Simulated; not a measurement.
Input

```
crystal:
  lattice:
    - [2.9225578915, 0.0, 0.0]
    - [-1.4612789458, 2.5310093781, 0.0]
    - [0.0, 0.0, 7.76139633]
  atoms:
    - { symbol: W, position: [0.3333333333, 0.6666666667, 0.75] }
    - { symbol: W, position: [0.6666666667, 0.3333333333, 0.25] }
    - { symbol: "N", position: [0.0, 0.0, 0.9095909] }
    - { symbol: "N", position: [0.0, 0.0, 0.0904091] }
    - { symbol: "N", position: [0.0, 0.0, 0.4095909] }
    - { symbol: "N", position: [0.0, 0.0, 0.5904091] }
basis:
  ecutwfc: 420
kpoints:
  mp_grid: { grid: [12, 12, 4] }
hamiltonian:
  xc: lda
scf:
  occupations: { method: gaussian, width: 0.02 }
output:
  forces: true
  stress: true
  eigenvalues: true
  write_density: true
  write_potential: true
  elf: true
  volumetric_format: npy
relax:
  adjacent_minimum: "off"
  f_tol: 0.01
  max_steps: 60
  cell: { stress_tol: 0.05 }
```

Run with:

```sh
dft run input.yaml --threads 1 --pin off --max-ram 2560MiB --backend cpu --events-out ev --progress --plain --runs-dir out
```

Below, planes, directions and counts refer to the conventional cell (a = 2.88 Å, b = 2.88 Å, c = 7.70 Å, α = 90.00°, β = 90.00°, γ = 120.00°).

The fields are those of the relaxed geometry.

Space group P6₃/mmc; a cell that goes back to a database of computed crystals (as listed there, or changed since), not necessarily the ambient phase.

Method: DFT LDA, scalar-relativistic, plane waves, PAW.

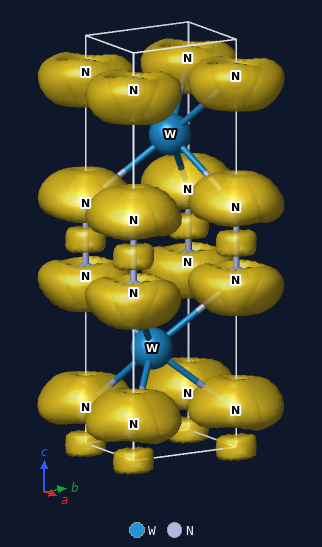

WN₂. Isosurface of the electron localisation function at 0.7 (yellow), seen slightly off an axis. Core shells and regions of very low density are left out. Sticks mark near contacts.

### What do the ELF domains correspond to?

The ELF exceeds this value in two regions between bonded N–N atoms (shared pairs) and four regions wrapped around N (the valence shell of each), counted in one cell of 6 atoms. Regions shared between cells count once.

Values along some short contacts:
N–N (1.38 Å): the ELF peaks at about 0.85 between the atoms: a covalent bond. W–N (2.07 Å): the ELF peaks at about 0.85 in the valence shell of N, 0.6 Å from its nucleus, and is about 0.30 at the midpoint.

### Does the calculation make it a metal, or give it a gap?

It is gapped, with a Kohn–Sham gap of 1.4 eV at the computed k-points, an upper bound to the gap of this method.

Run time: the LDA cell relaxation behind this (6 atoms in its input) took 37 s of wall time on one thread of Intel Xeon at 2.7 GHz, with a peak memory of 0.41 GiB. The host was shared, so the time is rough. The program was a development build.
